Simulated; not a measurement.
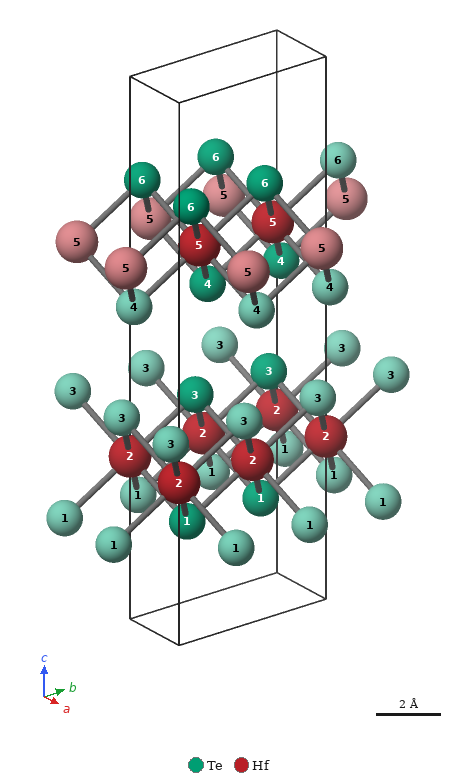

Fig. 1: The structure as given in the input (ball-and-stick view of the 1 × 2 repeat of the cell, with the vacuum cut short, seen slightly off an axis; neighbours outside the cell are drawn fainter; atoms are numbered from 1 in the order of the input). An atom can appear more than once, as a periodic image. Near neighbours in the periodic cell (some may lie outside the picture): Te has 3 Hf at 2.88 Å; Hf has 6 Te at 2.88 Å.

## HfTe$_{2}$: single-point calculation

- system: HfTe$_{2}$ (slab, 6 atoms in the cell)
- method: DFT PBE+D3(BJ), scalar-relativistic, plane waves, PAW, PAW set soft_1, no spin polarisation

The structure derives from a Materials Project entry. Figures and captions count atoms from 1; the log counts them from 0 in places.

### Input file
```yaml
crystal:
  lattice:
    - [3.9029809388, 0.0, 0.0]
    - [-1.9514904694, 3.3800806435, 0.0]
    - [0.0, 0.0, 24.6851091357]
  atoms:
    - { symbol: Te, position: [0.6666666667, 0.3333333333, 0.1822961355] }
    - { symbol: Hf, position: [0.0, 0.0, 0.2550637815] }
    - { symbol: Te, position: [0.3333333333, 0.6666666667, 0.3278314276] }
    - { symbol: Te, position: [0.3333333333, 0.8333333333, 0.4688071057] }
    - { symbol: Hf, position: [-0.3333333333, 0.5, 0.5415747517] }
    - { symbol: Te, position: [0.0, 1.1666666667, 0.6143423978] }
basis:
  ecutwfc: 420
kpoints:
  mp_grid: { grid: [9, 9, 1] }
hamiltonian:
  xc: pbe
  pseudopotentials: { kind: paw, paw: { folder: soft_1 } }
  dispersion: d3bj
scf:
  occupations: { method: gaussian, width: 0.1 }
output:
  forces: true
  eigenvalues: true
  write_density: true
  write_potential: true
  elf: true
  volumetric_format: npy
efield:
  axis: 3
  dipole_correction: true
  ramp_width: 0.04
```

Launch command:
```bash
dft run input.yaml --threads 1 --pin off --max-ram 3072MiB --backend cpu --events-out ev --progress --plain --runs-dir out
```

### Output
```
Engine: dft, aarch64-unknown-linux-gnu
Pseudopotentials: kind: paw
Pseudopotential: Te, paw, valence charge 16, recommended cutoff 420 eV (normal), [file]
Pseudopotential: Hf, paw, valence charge 26, recommended cutoff 420 eV (normal), [file]
Functional definition: PBE
  parameter kappa = 0.804
  parameter beta = 0.06672455060314922
  exchange = pbe_x(kappa = kappa, mu = beta*pi^2/3)
  correlation = pbe_c(beta = beta)
Crystal: 6 atoms, lattice volume = 325.656 Å³
Basis set: ecut = 420 eV, 6455 PW (Γ), exchange–correlation on 54×54×360 points (8 copies of the dense FFT grid, shifted against one another)
Bands: 70, of which v1, the nominal top of the filled ones, is band 58 counted from 1 (57 counted from 0)
Symmetry: 1 space group operations
k-points: 41 of 81 (time reversal used)
Non-local potential: Te, projectors of the file, l = 0: 2, l = 1: 2, l = 2: 2, l = 3: 1
Non-local potential: Hf, projectors of the file, l = 0: 3, l = 1: 2, l = 2: 2, l = 3: 3
PAW form: soft (Blöchl's): semilocal exchange-correlation on the pseudo side does not see the compensation charge
PAW one-centre angular grid: Te, 590 points (default); XC on 64 Gauss nodes
PAW one-centre angular grid: Hf, 590 points (default); XC on 64 Gauss nodes
Initial density: superposition of atomic densities (neutral atoms: chi_scale 0, normalization atom)
Initial wavefunctions: pseudopotential atomic-orbital guess
Functional: x = pbe(κ = 0.804, μ = 0.2195149727645171), c = pbe(β = 0.06672455060314922)
iter 1 solved again at ethr=1.79e-3 eV; its pass at ethr=3.10e-3 eV (dr2=2.08e0 eV) is discarded
SCF iter   1: F=—  HF=-59372.058491 eV  |F-HF|=—  |Δ(HF+E_count)|=         —  Δρ=2.11e-2  dr2=2.08e0  ethr=1.79e-3  p=-0.000 e·Å  D=-2.15e-7 V/Å  ΔV_dip=0.00 eV  dr2_dipole=1.87e-10  V_vac-E_F(+/−)=5.59/5.59 eV  ⟨swp⟩=1.3  Hψ=14743  notcnv=0
efield: sawtooth ramp at fractional position 0.8783 (placed from the atoms, in the widest stretch of the axis that holds none; the zero of the levels goes with the place), width 0.0400; the density the first Hamiltonian is built on has a dipole p = -0.000 e·Å; the dipole correction subtracts the counter field D = -2.15e-7 V/Å, which shifts the + side's vacuum level by +0.00 eV against the − side's; the planar-averaged density in the ramp window peaks in size at 3.5e-6 e/Å³
preconditioner: auto → LDOS  [insulator: Δε(μ)=0.143 eV  Ē_g=11.163 eV  σ=0.100 eV  W_gap=0.51  n_scr=84 (ndim 8)  ℏωp=15.9 eV  f_vac=0.438  D(μ)=0.92/eV (n_scr^D=4)  ε∞_Penn≈3.0  β→1.0]
SCF iter   2: F=—  HF=-59372.123378 eV  |F-HF|=—  |Δ(HF+E_count)|=   6.49e-2  Δρ=1.60e-2  dr2=1.43e0  ethr=1.79e-3  p=0.000 e·Å  D=8.05e-5 V/Å  ΔV_dip=-0.00 eV  dr2_dipole=3.01e-5  V_vac-E_F(+/−)=4.18/4.18 eV  ⟨swp⟩=3.8  Hψ=8018  notcnv=0  defer=114
SCF iter   3: F=—  HF=-59371.616936 eV  |F-HF|=—  |Δ(HF+E_count)|=   5.06e-1  Δρ=4.35e-3  dr2=7.90e-2  ethr=1.23e-3  p=-0.000 e·Å  D=-3.10e-6 V/Å  ΔV_dip=0.00 eV  dr2_dipole=1.39e-7  V_vac-E_F(+/−)=4.85/4.85 eV  ⟨swp⟩=3.2  Hψ=5876  notcnv=0  defer=168
SCF iter   4: F=—  HF=-59371.581734 eV  |F-HF|=—  |Δ(HF+E_count)|=   3.52e-2  Δρ=1.60e-3  dr2=1.52e-2  ethr=6.81e-5  p=-0.000 e·Å  D=-1.83e-5 V/Å  ΔV_dip=0.00 eV  dr2_dipole=1.94e-7  V_vac-E_F(+/−)=4.84/4.84 eV  ⟨swp⟩=2.0  Hψ=5471  notcnv=0  defer=206
SCF iter   5: F=—  HF=-59371.578056 eV  |F-HF|=—  |Δ(HF+E_count)|=   3.68e-3  Δρ=4.32e-4  dr2=8.13e-4  ethr=1.31e-5  p=-0.000 e·Å  D=-1.86e-6 V/Å  ΔV_dip=0.00 eV  dr2_dipole=2.54e-8  V_vac-E_F(+/−)=4.77/4.77 eV  ⟨swp⟩=2.0  Hψ=4609  notcnv=0  defer=206
SCF iter   6: F=—  HF=-59371.578230 eV  |F-HF|=—  |Δ(HF+E_count)|=   1.74e-4  Δρ=1.27e-4  dr2=2.86e-5  ethr=7.01e-7  p=-0.000 e·Å  D=-4.86e-6 V/Å  ΔV_dip=0.00 eV  dr2_dipole=3.58e-9  V_vac-E_F(+/−)=4.77/4.77 eV  ⟨swp⟩=2.9  Hψ=4554  notcnv=0  defer=206
SCF iter   7: F=—  HF=-59371.578289 eV  |F-HF|=—  |Δ(HF+E_count)|=   5.85e-5  Δρ=4.25e-5  dr2=2.20e-6  ethr=2.46e-8  p=0.000 e·Å  D=8.77e-7 V/Å  ΔV_dip=-0.00 eV  dr2_dipole=2.25e-11  V_vac-E_F(+/−)=4.77/4.77 eV  ⟨swp⟩=2.4  Hψ=5244  notcnv=0  defer=211
SCF iter   8: F=—  HF=-59371.578296 eV  |F-HF|=—  |Δ(HF+E_count)|=   6.88e-6  Δρ=8.35e-6  dr2=4.21e-7  ethr=1.89e-9  p=-0.000 e·Å  D=-4.00e-6 V/Å  ΔV_dip=0.00 eV  dr2_dipole=2.69e-10  V_vac-E_F(+/−)=4.77/4.77 eV  ⟨swp⟩=2.0  Hψ=4956  notcnv=0  defer=211
SCF iter   9: F=-59371.578296 eV  HF=-59371.578296 eV  |F-HF|=9.68e-10  |Δ(HF+E_count)|=   5.72e-8  Δρ=1.89e-6  dr2=2.34e-8  ethr=8.62e-11  p=0.000 e·Å  D=6.85e-7 V/Å  ΔV_dip=-0.00 eV  dr2_dipole=1.26e-11  V_vac-E_F(+/−)=4.77/4.77 eV  ⟨swp⟩=19.6  Hψ=26898  notcnv=0
SCF 1 converged in 9 iterations: F = -59371.578296 eV  dr2 = 2.34e-8
  greatest PAW one-centre occupation: 0.998 electrons in one spin orbital (limit 2), on the Hf atom at site 4 (counted from 0), in its partial waves of l = 0
```

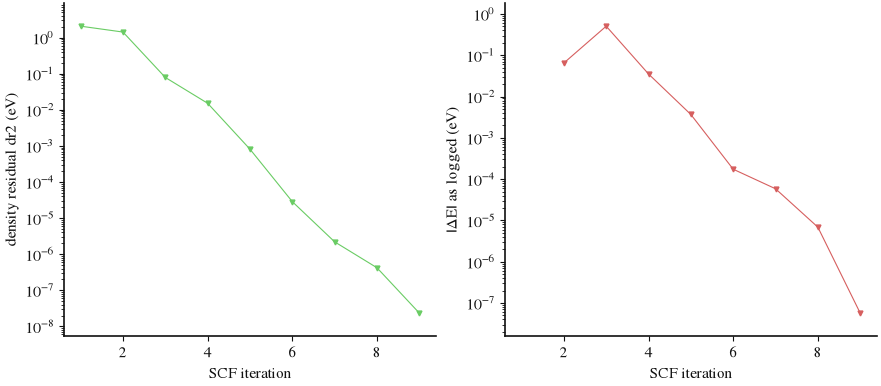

Fig. 2: Convergence of the self-consistent field: density residual dr2 and size of the energy change against the SCF iteration. The residual falls at every step.

```
WARN: The input density's exchange-correlation potential varies sharply where the density is thin. Do not read a vacuum level from v_tot or v_xc, or from such a field of the output density. On a cell that repeats whose density bears no net charge and no dipole along the vacuum's axis use v_es (v_loc + v_h of the components); under efield.dipole_correction with no amplitude use v_es + v_field, which holds any external_charges[].barrier, or the levels of the report's work_function block, which leave it out; under a non-zero efield.amplitude the vacuum is tilted and has no level; on a cell that repeats and bears such a dipole with no correction it is tilted too, and efield.dipole_correction with no amplitude gives each side of its ramp a level where efield: is served; in a cell that repeats whose density bears a net charge (total_charge, or a fill off its count) it is curved and has none; of a slab under crystal.periodic whose density bears no net charge use v_es, which has a level on each side, short of where the two are joined; of another it falls or rises all the way out and has none; of a slab beside external_charges read slab_vacuum_level instead, which it has where they leave it neutral. The grid or the basis barely resolves most such structure, and the values can differ between equally converged runs; as a rule a tighter scf.convergence.dr2_threshold does not remove it. Where the density itself ripples (under the LDA too) a higher basis.ecutwfc lessens it. The files hold the spikes' plane waves up to the density's cutoff. Files: v_tot and the like, and their columns of v_z.tsv (output.write_potential); v_xc and the like, and their columns of v_comp_z.tsv (output.write_potential_components); where files of the output density stand in their place, no point of their own thin density is over the threshold below, and this is of outcome.potential() and, of a run that writes arrays (npy), the arrays of these names. Measured: with its Gaussian average of σ = 0.25 Å subtracted twice, the exchange-correlation potential is over 0.1 eV at 7 of the grid points where the equally averaged density (valence and model cores) is under 1e-3 e/Å³, and 0.118 eV at the most among them, at an averaged density of 8.0e-8 e/Å³. See output.write_potential in the manual, Limitations
SCF converged after 9 iterations
Free energy (F): -59371.578296 eV
Harris-Foulkes:  -59371.578296 eV  (|F-HF|=9.68e-10)
Internal energy: -59371.567711 eV  (E = F + TS)
E sigma→0 (E₀):  -59371.573003 eV
Entropy (-TS):   -0.010585 eV (-1.764 meV/atom)
Fermi energy:    3.878623 eV
Dipole field:    D = 0.000004 V/Å  (p = 0.000008 e·Å, saw-weighted, corrected)
Work function:   Φ+ = 4.7733 eV   Φ− = 4.7734 eV
Levels:          The Fermi level and band energies are counted from a zero that moves with the ramp; work functions are not
--- Per-component energies (eV) ---
  E_band       = -2137.050804
  E_kinetic    = 1500.796560
  E_local      = -106677.519968  (includes V_loc(G=0)·N_el)
  E_nonlocal   = 386.191940
  E_hartree    = 52637.927354
  E_xc         = -1020.101097
  E_vxc        = -913.836568  (∫ρ·V_xc dr)
  E_paw        = -34083.761773  (= ΣΔE_a)
  E_vpaw       = -1708.509306  (= ΣTr[D̂ρ^β])
  E_aug_tail   = 0.000521  (compensation charges beyond the density's cutoff)
  E_efield     = 0.000000  (sawtooth field / dipole correction)
  E_vefield    = 0.000000  (∫n·V_field dr)
  E_ewald      = 27887.056904
  E_disp       = -2.158151  (pairwise vdW)
  E_smearing   = -0.010585  (= −TS)
  E_closure    = -0.000000  (closes the sum)
  Σ components = -59371.578296   (vs F -59371.578296, Δ=0.00e0)
--- Forces (eV/Å), atoms counted from 1 ---
  atom   1  Te     0.00511078    -0.00693537     0.01117196
  atom   2  Hf     0.00546070    -0.01504145     0.08393611
  atom   3  Te     0.02575485    -0.05345002    -0.24449035
  atom   4  Te    -0.02575469     0.05344974     0.24448190
  atom   5  Hf    -0.00546083     0.01504124    -0.08393770
  atom   6  Te    -0.00511083     0.00693579    -0.01115753
  max |Σ_I F_I| component: 4.40e-6 eV/Å
--- Band table (eV; the first three rows and the last of 41) ---
  k-point 0: bands = ["-58.9275", "-58.9275", "-32.5205", "-32.5195", "-32.5145", "-32.5143", "-32.5044", "-32.5036", "-32.5015", "-32.4979", "-32.4973", "-32.4952", "-32.4258", "-32.4258", "-32.4252", "-32.4252", "-32.4040", "-32.4040", "-32.4031", "-32.4031", "-32.3920", "-32.3920", "-27.5171", "-27.5171", "-27.5084", "-27.5084", "-27.5040", "-27.5039", "-8.8957", "-8.8950", "-8.8712", "-8.8705", "-8.8700", "-8.8699", "-8.8567", "-8.8566", "-8.8562", "-8.8561", "-8.8521", "-8.8520", "-8.8508", "-8.8507", "-8.2449", "-8.0805", "-7.2616", "-7.0507", "-1.1197", "-0.4140", "1.8201", "1.9678", "1.9748", "2.0056", "2.0080", "3.0153", "4.3161", "4.3403", "4.4212", "4.4560", "4.7188", "4.9189", "4.9200", "4.9230", "4.9238", "5.2072", "7.8314", "7.9776", "8.0170", "8.1096", "8.1349", "8.2044"]
  k-point 1: bands = ["-58.9273", "-58.9273", "-32.5206", "-32.5197", "-32.5144", "-32.5140", "-32.5039", "-32.5032", "-32.5012", "-32.4980", "-32.4974", "-32.4949", "-32.4254", "-32.4254", "-32.4251", "-32.4251", "-32.4042", "-32.4042", "-32.4031", "-32.4031", "-32.3917", "-32.3917", "-27.5157", "-27.5157", "-27.5127", "-27.5127", "-27.5103", "-27.5102", "-8.8938", "-8.8933", "-8.8712", "-8.8711", "-8.8696", "-8.8689", "-8.8581", "-8.8579", "-8.8559", "-8.8559", "-8.8534", "-8.8531", "-8.8519", "-8.8518", "-8.1125", "-7.9448", "-7.2061", "-7.0033", "-0.9693", "-0.2631", "1.2421", "1.5608", "1.9993", "2.0416", "2.3523", "3.1088", "3.2194", "3.2408", "3.7692", "3.8566", "4.7032", "4.8654", "5.3556", "5.4551", "5.5145", "5.7661", "7.2919", "7.5757", "7.8829", "8.0633", "8.2114", "8.4356"]
  k-point 2: bands = ["-58.9267", "-58.9267", "-32.5209", "-32.5201", "-32.5141", "-32.5135", "-32.5026", "-32.5022", "-32.5003", "-32.4982", "-32.4978", "-32.4939", "-32.4254", "-32.4254", "-32.4237", "-32.4237", "-32.4047", "-32.4047", "-32.4031", "-32.4031", "-32.3908", "-32.3908", "-27.5394", "-27.5393", "-27.5158", "-27.5158", "-27.5065", "-27.5065", "-8.8897", "-8.8894", "-8.8744", "-8.8743", "-8.8675", "-8.8668", "-8.8597", "-8.8592", "-8.8563", "-8.8561", "-8.8554", "-8.8554", "-8.8512", "-8.8511", "-7.7535", "-7.5737", "-7.0533", "-6.8751", "-0.5778", "0.0833", "0.6259", "0.9074", "1.5400", "1.5802", "2.0133", "2.0713", "2.4757", "3.1643", "3.2229", "3.2887", "4.3645", "4.4469", "5.7467", "5.9680", "6.0411", "6.1750", "7.0642", "7.5173", "7.8361", "8.0306", "8.7798", "9.0230"]
  k-point 40: bands = ["-58.9258", "-58.9257", "-32.5203", "-32.5188", "-32.5148", "-32.5146", "-32.5031", "-32.5022", "-32.5010", "-32.4961", "-32.4947", "-32.4920", "-32.4256", "-32.4256", "-32.4212", "-32.4212", "-32.4053", "-32.4053", "-32.4034", "-32.4034", "-32.3892", "-32.3892", "-27.5796", "-27.5796", "-27.5269", "-27.5269", "-27.4941", "-27.4941", "-8.8840", "-8.8839", "-8.8799", "-8.8798", "-8.8693", "-8.8685", "-8.8594", "-8.8593", "-8.8554", "-8.8554", "-8.8534", "-8.8533", "-8.8497", "-8.8496", "-7.0605", "-6.8277", "-6.6946", "-6.5810", "-0.7225", "-0.6128", "0.0821", "0.2864", "0.7278", "1.3433", "1.5190", "1.7079", "1.9657", "2.1496", "2.2302", "2.5987", "4.4608", "4.6494", "6.0270", "6.2286", "6.6354", "6.6716", "7.2575", "7.4177", "7.9162", "8.4333", "8.4982", "9.0671"]
```

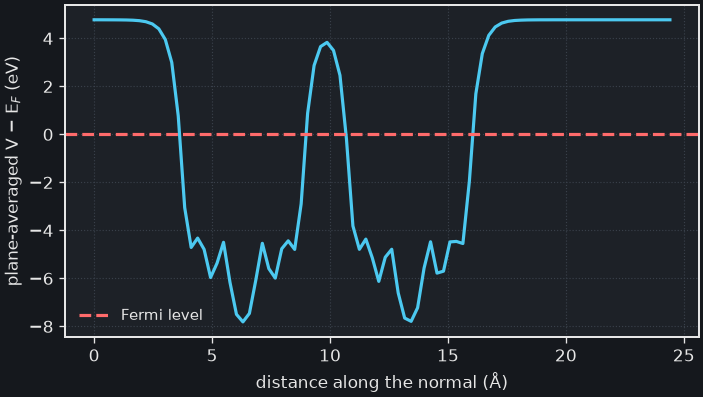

Fig. 3: Plane average of the electrostatic potential energy of an electron across the cell, from the Fermi level. The vacuum level lies 4.77 eV above the Fermi level.

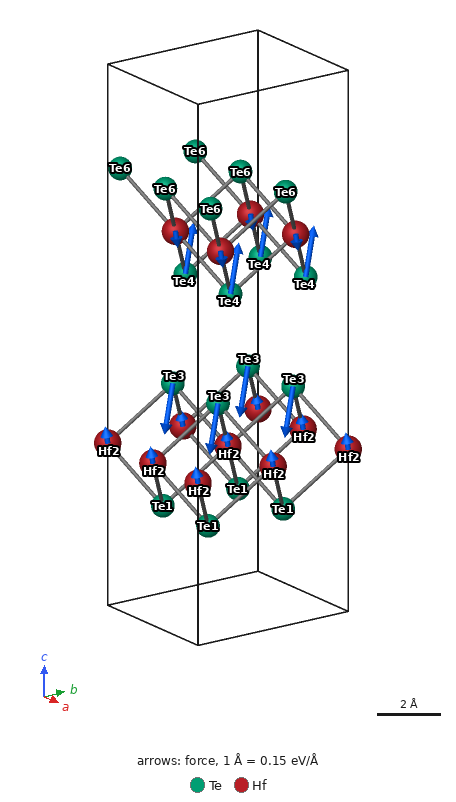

Fig. 4: Forces on the atoms as blue arrows (ball-and-stick view of the 2 × 2 repeat of the cell, with the vacuum cut short, seen slightly off an axis; atoms are numbered from 1 in the order of the input); the smallest are left out. The largest act on Te3, Te4 (0.25 eV/Å); Hf2, Hf5 (0.09 eV/Å). The geometry is not a stationary point of this energy.

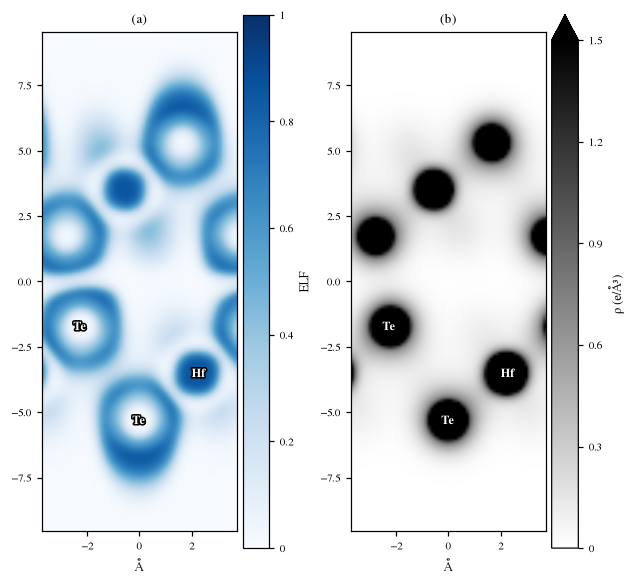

Fig. 5: (a) ELF; (b) valence electron density on the (110) plane of the calculation cell, a cut from vacuum to vacuum. The section cuts through Te and Hf sites. Hf–Te (2.88 Å): ρ at the midpoint is about 0.36 e/Å³; the ELF is about 0.55 at the midpoint (no shared pair; the contact is polar). The density dies away to nearly zero in the vacuum. The strong features right at Hf lie inside the PAW spheres (semicore, d or f shells) and say nothing about bonding. Core electrons are frozen (PAW), so the fields are smoothed inside the atomic spheres.

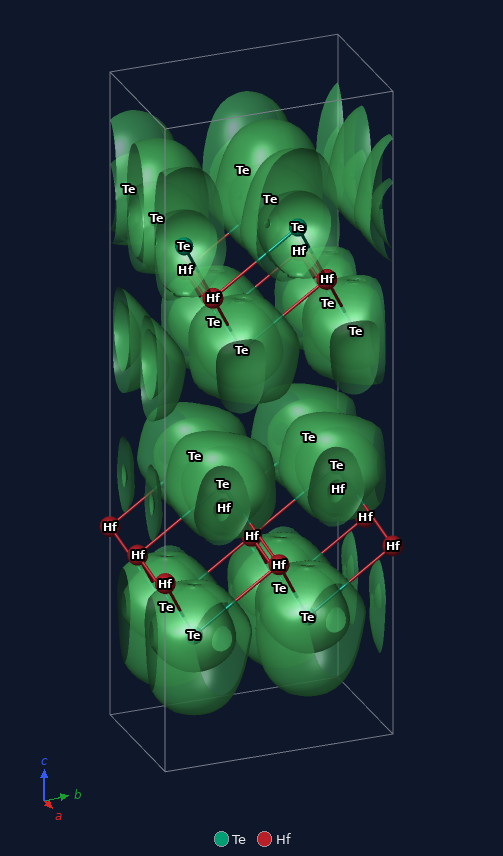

Fig. 6: Isosurface of the electron localisation function at 0.6 (green), seen slightly off an axis. Only the valence region is drawn (cores and ρ < 0.01 e/Å³ removed). Sticks mark near contacts. Values along the shortest contacts: Hf–Te (2.88 Å): the ELF is about 0.55 at the midpoint; a polar contact without a shared pair, in a metal.

### Summary

| quantity | value |
| --- | --- |
| outcome | converged |
| electrons treated | 116 |
| free energy | −59371.5783 eV |
| work function, top face | 4.77 eV |
| work function, bottom face | 4.77 eV |
| Fermi energy | 3.879 eV |
| gap on the k-point mesh | none (metallic) |
| work function (upper face) | 4.77 eV |
| largest force (length of the vector) | 0.252 eV/Å |
| hardware | 1 thread of Arm Neoverse V2, 24 GiB of memory available, shared host |
| wall time | 2.2 min |
| peak memory | 0.89 GiB |

### Remarks

Warnings of the run: the exchange-correlation potential is rough where the density is thin. Spin–orbit coupling is left out, which matters for Hf.
